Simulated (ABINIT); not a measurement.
AgCl: effective mass calculation (part 2 of 2)

AgCl (Pm-3m, 2 atoms in the cell); Kohn-Sham DFT of a periodic cell, PBEsol, unnamed-code PAW PBE default generated set, frozen core, no spin polarisation (ABINIT 10.8.3); cutoff 419.06 eV, 6×6×6 k-mesh, fixed occupations. The structure derives from a Materials Project entry.

Geometry of the input (Å; fractional positions):
```
3.4340  0.0000  0.0000
0.0000  3.4340  0.0000
0.0000  0.0000  3.4340
Ag 0.0000  0.0000  0.0000
Cl 0.5000  0.5000  0.5000
```

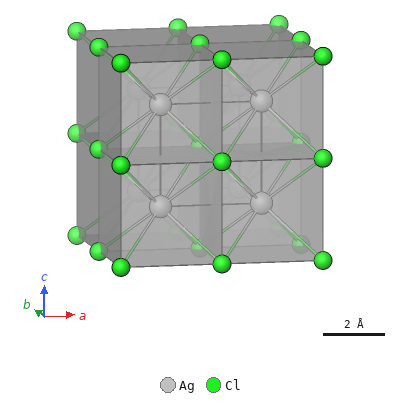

*The input geometry (polyhedral view of the cell of the calculation, seen slightly off an axis; polyhedra are completed across the faces of the cell).*

## Output, continued
```
 Cartesian components of stress tensor (hartree/bohr^3)
  sigma(1 1)=  1.56250251E-04  sigma(3 2)=  0.00000000E+00
  sigma(2 2)=  1.56250251E-04  sigma(3 1)=  0.00000000E+00
  sigma(3 3)=  1.56250251E-04  sigma(2 1)=  0.00000000E+00

-Cartesian components of stress tensor (GPa)         [Pressure= -4.5970E+00 GPa]
- sigma(1 1)=  4.59704109E+00  sigma(3 2)=  0.00000000E+00
- sigma(2 2)=  4.59704109E+00  sigma(3 1)=  0.00000000E+00
- sigma(3 3)=  4.59704109E+00  sigma(2 1)=  0.00000000E+00

================================================================================
== DATASET  2 ==================================================================

--- !DatasetInfo
iteration_state: {dtset: 2, }
dimensions: {natom: 2, nkpt: 2, mband: 18, nsppol: 1, nspinor: 1, nspden: 1, mpw: 804, }
cutoff_energies: {ecut:  15.4, pawecutdg:  30.8, }
electrons: {nelect:   2.60000000E+01, charge:   0.00000000E+00, occopt:   1.00000000E+00, tsmear:   1.00000000E-02, }
meta: {optdriver: 0, ionmov: 0, optcell: 0, iscf: -2, paral_kgb: 0, }
...

 mkfilename : getden/=0, take file _DEN from output of DATASET   1.

 Real(R)+Recip(G) space primitive vectors, cartesian coordinates (Bohr,Bohr^-1):
 R(1)=  6.4892685  0.0000000  0.0000000  G(1)=  0.1541006  0.0000000  0.0000000
 R(2)=  0.0000000  6.4892685  0.0000000  G(2)=  0.0000000  0.1541006  0.0000000
 R(3)=  0.0000000  0.0000000  6.4892685  G(3)=  0.0000000  0.0000000  0.1541006
 Unit cell volume ucvol=  2.7326703E+02 bohr^3
 Angles (23,13,12)=  9.00000000E+01  9.00000000E+01  9.00000000E+01 degrees

 Coarse grid specifications (used for wave-functions):

 getcut: wavevector=  0.0000  0.0000  0.0000  ngfft=  24  24  24
         ecut(hartree)=     15.400   => boxcut(ratio)=   2.09358

 Fine grid specifications (used for densities):

 getcut: wavevector=  0.0000  0.0000  0.0000  ngfft=  36  36  36
         ecut(hartree)=     30.800   => boxcut(ratio)=   2.22058

 getcut : COMMENT -
  Note that boxcut > 2.2 ; recall that boxcut=Gcut(box)/Gcut(sphere) = 2
  is sufficient for exact treatment of convolution.
  Such a large boxcut is a waste : you could raise ecut
  e.g. ecut=   37.968485 Hartrees makes boxcut=2

--------------------------------------------------------------------------------

================================================================================
 Non-SCF case, kpt    1 (  0.50000  0.00000  0.00000), residuals and eigenvalues=
  8.13E-21  3.01E-21  5.81E-21  3.66E-21  4.46E-21  5.15E-21  8.25E-21  7.81E-21
  5.49E-21  5.88E-21  4.26E-21  8.97E-21  7.19E-21  8.39E-21  2.07E-21  5.86E-21
  1.34E-19  1.21E-20
 -3.2172E+00 -1.8779E+00 -1.8776E+00 -1.8776E+00 -4.4520E-01 -1.1455E-01
 -3.3131E-02 -3.3131E-02 -2.3072E-02  8.4558E-03  2.0073E-02  7.2809E-02
  7.2809E-02  2.4579E-01  2.7194E-01  4.0838E-01  4.3198E-01  4.3198E-01
 Non-SCF case, kpt    2 (  0.00000  0.00000  0.00000), residuals and eigenvalues=
  3.05E-21  8.51E-21  4.04E-21  3.88E-21  1.73E-21  1.37E-21  1.04E-21  4.83E-21
  3.17E-21  2.74E-21  3.42E-21  3.73E-21  1.19E-21  1.97E-21  7.26E-21  2.33E-21
  2.28E-13  7.75E-13
 -3.2172E+00 -1.8776E+00 -1.8776E+00 -1.8776E+00 -4.6276E-01 -2.8596E-02
 -2.8596E-02  6.5745E-03  6.5745E-03  6.5745E-03  1.6825E-02  1.6825E-02
  1.6825E-02  8.7822E-02  4.0985E-01  4.0985E-01  5.6889E-01  5.6889E-01

--- !ResultsGS
iteration_state: {dtset: 2, }
comment   : Summary of ground state results
lattice_vectors:
- [  6.4892685,   0.0000000,   0.0000000, ]
- [  0.0000000,   6.4892685,   0.0000000, ]
- [  0.0000000,   0.0000000,   6.4892685, ]
lattice_lengths: [   6.48927,    6.48927,    6.48927, ]
lattice_angles: [ 90.000,  90.000,  90.000, ] # degrees, (23, 13, 12)
lattice_volume:   2.7326703E+02
convergence: {deltae:  0.000E+00, res2:  0.000E+00, residm:  8.974E-21, diffor:  0.000E+00, }
etotal    :  -1.63017950E+02
entropy   :   0.00000000E+00
fermie    :   7.28086345E-02
cartesian_stress_tensor: null
pressure_GPa: null
xred      :
- [  0.0000E+00,   0.0000E+00,   0.0000E+00, Ag]
- [  5.0000E-01,   5.0000E-01,   5.0000E-01, Cl]
cartesian_forces: null
force_length_stats: {min: null, max: null, mean: null, }
...

 Integrated electronic density in atomic spheres:
 ------------------------------------------------
 Atom  Sphere_radius  Integrated_density
    1        2.63806         17.76230383
    2        2.42074          6.12075724

================================================================================

 ----iterations are completed or convergence reached----

 Mean square residual over all n,k,spin=   46.456E-22; max=  89.737E-22
 reduced coordinates (array xred) for    2 atoms
       0.000000000000      0.000000000000      0.000000000000
       0.500000000000      0.500000000000      0.500000000000

 cartesian coordinates (angstrom) at end:
    1      0.00000000000000     0.00000000000000     0.00000000000000
    2      1.71698650000000     1.71698650000000     1.71698650000000
 length scales=  6.489268493762  6.489268493762  6.489268493762 bohr
              =  3.433973000000  3.433973000000  3.433973000000 angstroms
 Eigenvalues (hartree) for nkpt=   2  k points:
 kpt#   1, nband= 18, wtk=  1.00000, kpt=  0.5000  0.0000  0.0000 (reduced coord)
  -3.21723   -1.87794   -1.87755   -1.87755   -0.44520   -0.11455   -0.03313   -0.03313
  -0.02307    0.00846    0.02007    0.07281    0.07281    0.24579    0.27194    0.40838
   0.43198    0.43198
 kpt#   2, nband= 18, wtk=  1.00000, kpt=  0.0000  0.0000  0.0000 (reduced coord)
  -3.21725   -1.87758   -1.87758   -1.87758   -0.46276   -0.02860   -0.02860    0.00657
   0.00657    0.00657    0.01683    0.01683    0.01683    0.08782    0.40985    0.40985
   0.56889    0.56889

================================================================================
== DATASET  3 ==================================================================

--- !DatasetInfo
iteration_state: {dtset: 3, }
dimensions: {natom: 2, nkpt: 2, mband: 18, nsppol: 1, nspinor: 1, nspden: 1, mpw: 804, }
cutoff_energies: {ecut:  15.4, pawecutdg:  30.8, }
electrons: {nelect:   2.60000000E+01, charge:   0.00000000E+00, occopt:   1.00000000E+00, tsmear:   1.00000000E-02, }
meta: {optdriver: 1, rfelfd: 2, }
...

 mkfilename : getwfk/=0, take file _WFK from output of DATASET   2.

 mkfilename : getden/=0, take file _DEN from output of DATASET   1.

 Real(R)+Recip(G) space primitive vectors, cartesian coordinates (Bohr,Bohr^-1):
 R(1)=  6.4892685  0.0000000  0.0000000  G(1)=  0.1541006  0.0000000  0.0000000
 R(2)=  0.0000000  6.4892685  0.0000000  G(2)=  0.0000000  0.1541006  0.0000000
 R(3)=  0.0000000  0.0000000  6.4892685  G(3)=  0.0000000  0.0000000  0.1541006
 Unit cell volume ucvol=  2.7326703E+02 bohr^3
 Angles (23,13,12)=  9.00000000E+01  9.00000000E+01  9.00000000E+01 degrees
 setup1 : take into account q-point for computing boxcut.

 Coarse grid specifications (used for wave-functions):

 getcut: wavevector=  0.0000  0.0000  0.0000  ngfft=  24  24  24
         ecut(hartree)=     15.400   => boxcut(ratio)=   2.09358

 Fine grid specifications (used for densities):

 getcut: wavevector=  0.0000  0.0000  0.0000  ngfft=  36  36  36
         ecut(hartree)=     30.800   => boxcut(ratio)=   2.22058

 getcut : COMMENT -
  Note that boxcut > 2.2 ; recall that boxcut=Gcut(box)/Gcut(sphere) = 2
  is sufficient for exact treatment of convolution.
  Such a large boxcut is a waste : you could raise ecut
  e.g. ecut=   37.968485 Hartrees makes boxcut=2

--------------------------------------------------------------------------------

 ==>  initialize data related to q vector <==

 The list of irreducible perturbations for this q vector is:
    1)    idir= 1    ipert=   3
    2)    idir= 2    ipert=   3
    3)    idir= 3    ipert=   3

================================================================================

--------------------------------------------------------------------------------
 Perturbation wavevector (in red.coord.)   0.000000  0.000000  0.000000
 Perturbation : derivative vs k along direction   1
 The set of symmetries contains only one element for this perturbation.
 symkpt : not enough symmetry to change the number of k points.

--------------------------------------------------------------------------------

--------------------------------------------------------------------------------

 Initialisation of the first-order wave-functions :
  ireadwf=   0

--- !BeginCycle
iteration_state: {dtset: 3, }
solver: {iscf: -3, nstep: 200, nline: 4, wfoptalg: 10, }
tolerances: {tolwfr: 1.00E-20, }
...

     iter   2DEtotal(Ha)        deltaE(Ha) residm    vres2
-ETOT  1  -33.600450872302     -3.360E+01 7.246E-03 0.000E+00
 ETOT  2  -33.601662100028     -1.211E-03 6.911E-06 0.000E+00
 ETOT  3  -33.601662458440     -3.584E-07 2.022E-09 0.000E+00
 ETOT  4  -33.601662458639     -1.985E-10 1.503E-12 0.000E+00
 ETOT  5  -33.601662458639     -1.350E-13 1.070E-15 0.000E+00
 ETOT  6  -33.601662458639      4.263E-14 8.619E-19 0.000E+00
 ETOT  7  -33.601662458639     -1.421E-14 8.439E-21 0.000E+00

 At SCF step    7   max residual=  8.44E-21 < tolwfr=  1.00E-20 =>converged.
================================================================================

 ----iterations are completed or convergence reached----

 Mean square residual over all n,k,spin=   33.985E-22; max=  84.393E-22
 dfpt_looppert : ek2=    4.8749660257E+01
          f-sum rule ratio=    9.6127935795E-01
 Expectation of eigenvalue derivatives (hartree) for nkpt=   2  k points:
  (in case of degenerate eigenvalues, averaged derivative)
 kpt#   1, nband= 18, wtk=  0.50000, kpt=  0.5000  0.0000  0.0000 (reduced coord)
  -0.00000    0.00000    0.00000    0.00000   -0.00000    0.00000   -0.00000   -0.00000
   0.00000   -0.00000   -0.00000    0.00000    0.00000    0.00000    0.00000    0.00000
   0.00000    0.00000
 prteigrs : prtvol=0 or 1, do not print more k-points.

 2DEtotal=   -0.3360166246E+02 Ha. Also 2DEtotal=   -0.914347815669E+03 eV
    (  non-var. 2DEtotal :   -3.3601662494E+01 Ha)

--------------------------------------------------------------------------------
 Perturbation wavevector (in red.coord.)   0.000000  0.000000  0.000000
 Perturbation : derivative vs k along direction   2
 The set of symmetries contains only one element for this perturbation.
 symkpt : not enough symmetry to change the number of k points.

--------------------------------------------------------------------------------

--------------------------------------------------------------------------------

 Initialisation of the first-order wave-functions :
  ireadwf=   0

--- !BeginCycle
iteration_state: {dtset: 3, }
solver: {iscf: -3, nstep: 200, nline: 4, wfoptalg: 10, }
tolerances: {tolwfr: 1.00E-20, }
...

     iter   2DEtotal(Ha)        deltaE(Ha) residm    vres2
-ETOT  1  -35.717467195542     -3.572E+01 8.556E-03 0.000E+00
 ETOT  2  -35.718881321863     -1.414E-03 4.289E-06 0.000E+00
 ETOT  3  -35.718881796804     -4.749E-07 4.073E-09 0.000E+00
 ETOT  4  -35.718881797097     -2.932E-10 3.243E-12 0.000E+00
 ETOT  5  -35.718881797098     -2.132E-13 3.157E-15 0.000E+00
 ETOT  6  -35.718881797098     -5.684E-14 2.707E-18 0.000E+00
 ETOT  7  -35.718881797098      4.263E-14 8.560E-21 0.000E+00

 At SCF step    7   max residual=  8.56E-21 < tolwfr=  1.00E-20 =>converged.
================================================================================

 ----iterations are completed or convergence reached----

 Mean square residual over all n,k,spin=   38.643E-22; max=  85.602E-22
 dfpt_looppert : ek2=    4.8749660257E+01
          f-sum rule ratio=    1.0793973169E+00
 Expectation of eigenvalue derivatives (hartree) for nkpt=   2  k points:
  (in case of degenerate eigenvalues, averaged derivative)
 kpt#   1, nband= 18, wtk=  0.50000, kpt=  0.5000  0.0000  0.0000 (reduced coord)
   0.00000    0.00000    0.00000    0.00000   -0.00000    0.00000   -0.00000   -0.00000
  -0.00000   -0.00000   -0.00000   -0.00000   -0.00000   -0.00000    0.00000    0.00000
   0.00000    0.00000
 prteigrs : prtvol=0 or 1, do not print more k-points.

 2DEtotal=   -0.3571888180E+02 Ha. Also 2DEtotal=   -0.971960288855E+03 eV
    (  non-var. 2DEtotal :   -3.5718881723E+01 Ha)

--------------------------------------------------------------------------------
 Perturbation wavevector (in red.coord.)   0.000000  0.000000  0.000000
 Perturbation : derivative vs k along direction   3
 The set of symmetries contains only one element for this perturbation.
 symkpt : not enough symmetry to change the number of k points.

--------------------------------------------------------------------------------

--------------------------------------------------------------------------------

 Initialisation of the first-order wave-functions :
  ireadwf=   0

--- !BeginCycle
iteration_state: {dtset: 3, }
solver: {iscf: -3, nstep: 200, nline: 4, wfoptalg: 10, }
tolerances: {tolwfr: 1.00E-20, }
...

     iter   2DEtotal(Ha)        deltaE(Ha) residm    vres2
-ETOT  1  -35.717412092405     -3.572E+01 8.556E-03 0.000E+00
 ETOT  2  -35.718881315551     -1.469E-03 4.289E-06 0.000E+00
 ETOT  3  -35.718881796234     -4.807E-07 4.073E-09 0.000E+00
 ETOT  4  -35.718881796528     -2.938E-10 3.243E-12 0.000E+00
 ETOT  5  -35.718881796528     -2.203E-13 3.157E-15 0.000E+00
 ETOT  6  -35.718881796528      2.132E-14 2.707E-18 0.000E+00
 ETOT  7  -35.718881796528      0.000E+00 8.924E-21 0.000E+00

 At SCF step    7   max residual=  8.92E-21 < tolwfr=  1.00E-20 =>converged.
================================================================================

 ----iterations are completed or convergence reached----

 Mean square residual over all n,k,spin=   35.392E-22; max=  89.237E-22
 dfpt_looppert : ek2=    4.8749660257E+01
          f-sum rule ratio=    1.0793973197E+00
 Expectation of eigenvalue derivatives (hartree) for nkpt=   2  k points:
  (in case of degenerate eigenvalues, averaged derivative)
 kpt#   1, nband= 18, wtk=  0.50000, kpt=  0.5000  0.0000  0.0000 (reduced coord)
   0.00000   -0.00000   -0.00000   -0.00000    0.00000    0.00000    0.00000    0.00000
   0.00000   -0.00000   -0.00000    0.00000    0.00000   -0.00000    0.00000   -0.00000
   0.00000    0.00000
 prteigrs : prtvol=0 or 1, do not print more k-points.

 2DEtotal=   -0.3571888180E+02 Ha. Also 2DEtotal=   -0.971960288840E+03 eV
    (  non-var. 2DEtotal :   -3.5718881851E+01 Ha)

 CALCULATION OF EFFECTIVE MASSES
 NOTE : Additional infos (eff. mass eigenvalues, eigenvectors and, if degenerate, average mass) are available in stdout.

 COMMENTS:
 - At k-point ( 0.500, 0.000, 0.000), bands    12 through    13
   are DEGENERATE (effective mass tensor is therefore not defined).
   See Section IIIB Eqs. (67)-(70) and Appendix E of PRB 93 205147 (2016).
 - Angular average effective mass for Frohlich model is to be averaged over degenerate bands. See later.
 - Associated theta integrals calculated with ntheta=     40 points.

 K-point ( 0.500, 0.000, 0.000) | band =    12
 Transport equivalent effective mass tensor:
             -1.2053900301             -0.0000000000             -0.0000000000
             -0.0000000000             -0.3163194898             -0.0000000000
             -0.0000000000             -0.0000000000             -0.3162970540
 Transport equivalent effective mass tensor eigenvalues:
             -1.2053900301             -0.3163194898             -0.3162970540
 Angular average effective mass 1/(<1/m>)=  -0.4174505916
 Angular average effective mass for Frohlich model (<m**0.5>)**2=  -0.4554978789
 Effective masses along directions: (cart. coord. / red. coord. -> eff. mass)
    1:   1.000000  0.000000  0.000000 /   1.000000  0.000000  0.000000 ->  -1.1966718214
    2:   0.000000  1.000000  0.000000 /   0.000000  1.000000  0.000000 ->  -0.3291358319
    3:   0.000000  0.000000  1.000000 /   0.000000  0.000000  1.000000 ->  -0.3291358320
    4:   0.707107  0.707107  0.000000 /   0.707107  0.707107  0.000000 ->  -0.5162742167
    5:   0.577350  0.577350  0.577350 /   0.577350  0.577350  0.577350 ->  -0.4027916160

 K-point ( 0.500, 0.000, 0.000) | band =    13
 Transport equivalent effective mass tensor:
             -2.0744129810             -0.0000000003              0.0000000000
             -0.0000000003             -4.0434645825              0.0000000001
              0.0000000000              0.0000000001             -4.0434517137
 Transport equivalent effective mass tensor eigenvalues:
             -4.0434645825             -4.0434517137             -2.0744129810
 Angular average effective mass 1/(<1/m>)=  -1.9492395261
 Angular average effective mass for Frohlich model (<m**0.5>)**2=  -2.1137476675
 Effective masses along directions: (cart. coord. / red. coord. -> eff. mass)
    1:   1.000000  0.000000  0.000000 /   1.000000  0.000000  0.000000 ->  -1.1966718214
    2:   0.000000  1.000000  0.000000 /   0.000000  1.000000  0.000000 ->  -2.0455746055
    3:   0.000000  0.000000  1.000000 /   0.000000  0.000000  1.000000 ->  -2.0455746055
    4:   0.707107  0.707107  0.000000 /   0.707107  0.707107  0.000000 ->  -1.5099910168
    5:   0.577350  0.577350  0.577350 /   0.577350  0.577350  0.577350 ->  -2.3482980000

 Angular average effective mass for Frohlich model, averaged over degenerate bands.
 Value of     (<<m**0.5>>)**2 =     1.132925E+00
 Absolute Value of <<m**0.5>> =     1.064390E+00

 K-point ( 0.000, 0.000, 0.000) | band =    14
 Effective mass tensor:
              0.1819369431              0.0000000000             -0.0000000000
              0.0000000000              0.1819369431             -0.0000000000
             -0.0000000000             -0.0000000000              0.1819369431
 Effective mass tensor eigenvalues:
              0.1819369431              0.1819369431              0.1819369432
 Angular average effective mass 1/(<1/m>)=   0.1819369431
 Angular average effective mass for Frohlich model (<m**0.5>)**2=   0.1819369431
 Effective masses along directions: (cart. coord. / red. coord. -> eff. mass)
    1:   1.000000  0.000000  0.000000 /   1.000000  0.000000  0.000000 ->   0.1819369431
    2:   0.000000  1.000000  0.000000 /   0.000000  1.000000  0.000000 ->   0.1819369431
    3:   0.000000  0.000000  1.000000 /   0.000000  0.000000  1.000000 ->   0.1819369431
    4:   0.707107  0.707107  0.000000 /   0.707107  0.707107  0.000000 ->   0.1819369432
    5:   0.577350  0.577350  0.577350 /   0.577350  0.577350  0.577350 ->   0.1819369431

 END OF EFFECTIVE MASSES SECTION

================================================================================

 ---- first-order wavefunction calculations are completed ----

 respfn : d/dk was computed, but no 2DTE, so no DDB output.

== END DATASET(S) ==============================================================
================================================================================

 -outvars: echo values of variables after computation  --------
            acell      6.4892684938E+00  6.4892684938E+00  6.4892684938E+00 Bohr
           etotal1    -1.6301795032E+02
           etotal3    -3.5718881797E+01
            fcart1    -0.0000000000E+00 -0.0000000000E+00 -0.0000000000E+00
                      -0.0000000000E+00 -0.0000000000E+00 -0.0000000000E+00
           strten1     1.5625025094E-04  1.5625025094E-04  1.5625025094E-04
                       0.0000000000E+00  0.0000000000E+00  0.0000000000E+00
           xangst      0.0000000000E+00  0.0000000000E+00  0.0000000000E+00
                       1.7169865000E+00  1.7169865000E+00  1.7169865000E+00
             xred      0.0000000000E+00  0.0000000000E+00  0.0000000000E+00
                       5.0000000000E-01  5.0000000000E-01  5.0000000000E-01
 Calculation completed.
```

## Key numbers

```csv
quantity,value
outcome,converged
space group (tolerance 0.01 Å),Pm-3m (221)
electrons treated,26
free energy,−4435.9444 eV
Fermi energy of the self-consistent step,1.981 eV
pressure,−4.60 GPa
largest force (length of the vector),under 0.001 eV/Å
wall time,53 s
peak memory,0.2 GiB
```

Hardware: one thread of Arm Neoverse V2. The host was shared with other jobs.
